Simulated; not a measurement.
**Si16PbC15 (cell with a defect): density, localisation and related maps**

Input file:

```
crystal:
  lattice:
    - [-4.3797259441, -4.3797259441, 4.3797259441]
    - [4.3797259441, 4.3797259441, 4.3797259441]
    - [-4.3797259441, 4.3797259441, -4.3797259441]
  atoms:
    - { symbol: Si, position: [-0.0052621797, 0.2448756495, -0.0132339042] }
    - { symbol: Si, position: [0.25, 0.25, 0.75] }
    - { symbol: Si, position: [0.0, 0.5, 0.75] }
    - { symbol: Si, position: [0.5, 0.25, 0.5] }
    - { symbol: Si, position: [0.2377484977, 0.4930982798, 0.483965034] }
    - { symbol: Si, position: [0.0, 0.75, 0.5] }
    - { symbol: Si, position: [0.75, 0.25, 0.25] }
    - { symbol: Si, position: [0.4964025773, 0.5034300266, 0.2493133287] }
    - { symbol: Si, position: [0.247406008, 0.7582909109, 0.2636625904] }
    - { symbol: Si, position: [0.0, 0.0, 0.25] }
    - { symbol: Si, position: [0.75, 0.5, 0.0] }
    - { symbol: Si, position: [0.5, 0.75, 0.0] }
    - { symbol: Si, position: [0.25, 0.0, 0.0] }
    - { symbol: Si, position: [0.75, 0.75, 0.75] }
    - { symbol: Si, position: [0.5, 0.0, 0.75] }
    - { symbol: Si, position: [0.75, 0.0, 0.5] }
    - { symbol: Pb, position: [0.2589015543, 0.4990329869, 0.2454948482] }
    - { symbol: C, position: [0.5, 0.5, 0.0] }
    - { symbol: C, position: [0.25, 0.75, 0.0] }
    - { symbol: C, position: [0.75, 0.5, 0.75] }
    - { symbol: C, position: [0.5, 0.75, 0.75] }
    - { symbol: C, position: [0.25, 0.0, 0.75] }
    - { symbol: C, position: [0.0, 0.5, 0.5] }
    - { symbol: C, position: [0.75, 0.75, 0.5] }
    - { symbol: C, position: [0.5, 0.0, 0.5] }
    - { symbol: C, position: [0.25, 0.25, 0.5] }
    - { symbol: C, position: [0.0, 0.75, 0.25] }
    - { symbol: C, position: [0.75, 0.0, 0.25] }
    - { symbol: C, position: [0.5, 0.25, 0.25] }
    - { symbol: C, position: [0.0, 0.0, 0.0] }
    - { symbol: C, position: [0.75, 0.25, 0.0] }
    - { symbol: C, position: [0.0, 0.25, 0.75] }
  host:
    lattice:
      - [0.0, 2.189862972, 2.189862972]
      - [2.189862972, 0.0, 2.189862972]
      - [2.189862972, 2.189862972, 0.0]
    atoms:
      - { symbol: Si, position: [0.25, 0.25, 0.25] }
      - { symbol: C, position: [0.0, 0.0, 0.0] }
basis:
  ecutwfc: 420
  xc_grid: 2
kpoints:
  mp_grid: { grid: [2, 2, 2], shift: [0.5, 0.5, 0.5] }
hamiltonian:
  xc: pbe
scf:
  occupations: { method: gaussian, width: 0.01 }
output:
  forces: true
  stress: false
  eigenvalues: true
  charged_corrections:
    defect_position: [0.25, 0.5, 0.25]
    epsilon: [[10.3878, 0.0, 0.0], [0.0, 10.3878, 0.0], [0.0, 0.0, 10.3878]]
  write_density: true
  write_potential: true
  elf: true
  volumetric_format: npy
relax:
  adjacent_minimum: "off"
  f_tol: 0.025
  max_steps: 45
```

Command:

```sh
dft run input.yaml --threads 4 --pin off --max-ram 10240MiB --backend cpu --events-out ev --progress --plain --runs-dir out
```

The fields are those of the run's last geometry, not of the input's.

Method: DFT PBE, scalar-relativistic, plane waves, PAW.

In a PAW calculation such maps are meaningful between the atoms, not at the nuclei.

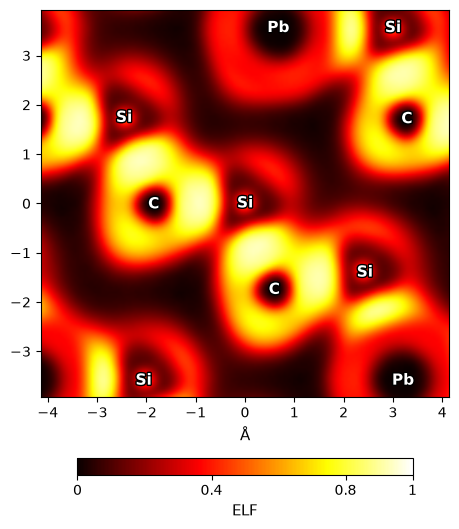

Figure 1. ELF on the (010) plane of the calculation cell.

### What does the map show?

The section cuts through Si, Pb and C sites.
Si–C (1.85 Å): the ELF peaks at about 0.95 between the atoms; a shared electron pair.
Si–Pb (2.32 Å): the ELF peaks at about 0.90 in the valence shell of Si, 0.8 Å from its nucleus, and is about 0.60 at the midpoint.

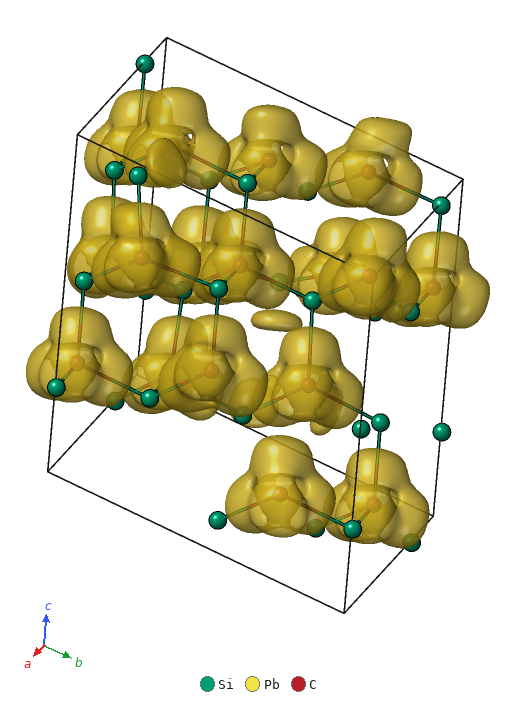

Figure 2. Isosurface of the ELF at 0.7 (yellow), seen slightly off an axis. Only the valence region is drawn (cores and ρ < 0.01 e/Å³ removed). Sticks mark near contacts.

### Where are the electrons localised?

The ELF exceeds this value in four lobes of the valence shell of Si pointing towards Pb (polar bonds) and 15 regions on C in which the atom's valence shell and bonds are merged, counted in one cell of 32 atoms. Regions shared between cells count once.

### Does the calculation make it a metal, or give it a gap?

It is gapped, with a Kohn–Sham gap of 0.75 eV at the computed k-points (the band edges may lie off the mesh, which would make the gap smaller).

Time and hardware: the PBE relaxation behind this (32 atoms in its input) took 21 s (wall time) on 4 threads of Intel Xeon 6975P-C (Granite Rapids), with a peak memory of 0.99 GiB. The machine was shared, so the time is rough. The program was a development build.
